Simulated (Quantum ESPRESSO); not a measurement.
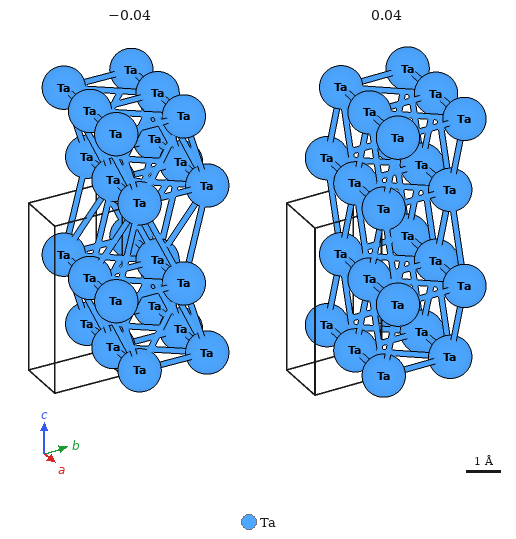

Solid Ta (set up in Cmcm), held at several strains, with the atoms relaxed (per unit of the tabulated number the cell is strained by 1.0 along a). The picture shows the first and the last member. The picture is a ball-and-stick view of the cell of the calculation, repeated 3 × 2 × 2 with one cell outlined, seen slightly off an axis.

Computed with Quantum ESPRESSO 7.5: PBEsol, GBRV 1.5 PBEsol. (plane-wave cutoff 761.9 eV; k-point mesh 11 × 11 × 5; occupations fermi-dirac; smearing width 0.05 eV; no spin polarisation)

| strain | energy (meV/atom) |
| --- | --- |
| −0.04 | −28.89 |
| −0.02 | ? |
| −0.01 | −15.72 |
| 0 | 0.00 |
| 0.04 | −126.12 |

### One row is withheld. What does the calculation give there?

A parabola through three neighbouring rows (−0.04, −0.01, 0) gives, with Lagrange weights, (0.1667)(−28.89) + (1.3333)(−15.72) + (−0.5000)(0.00) = −25.78 meV/atom. The calculation gives −23.63 meV/atom. The estimate is 2.15 meV/atom too low. The lowest tabulated energy lies at 0.04, so the unstrained cell isn't a minimum along this strain at this level. From the first member to the last: Ta–Ta 2.927 → 3.603 Å, Ta–Ta 2.784 → 3.016 Å, Ta–Ta 3.147 → 2.991 Å.

The whole series:

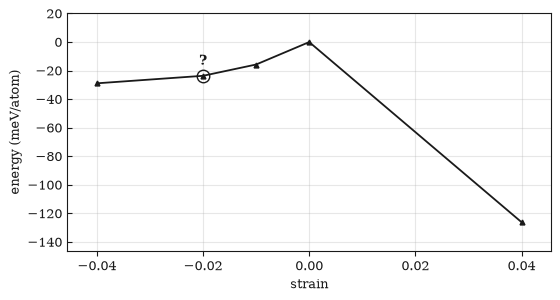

Whether another phase lies lower wasn't checked.

Time and hardware: 5 timed runs behind this (PBEsol relaxation; inputs of 2 atoms) needed 17 s to 13 min of wall time each (median 6.9 min), on 2 MPI ranks of Arm Neoverse V1. Launch command: `OMP_NUM_THREADS=1 mpirun -n 2 pw.x -nk 2 -in pw.in > pw.out`. The hosts were shared with other jobs.
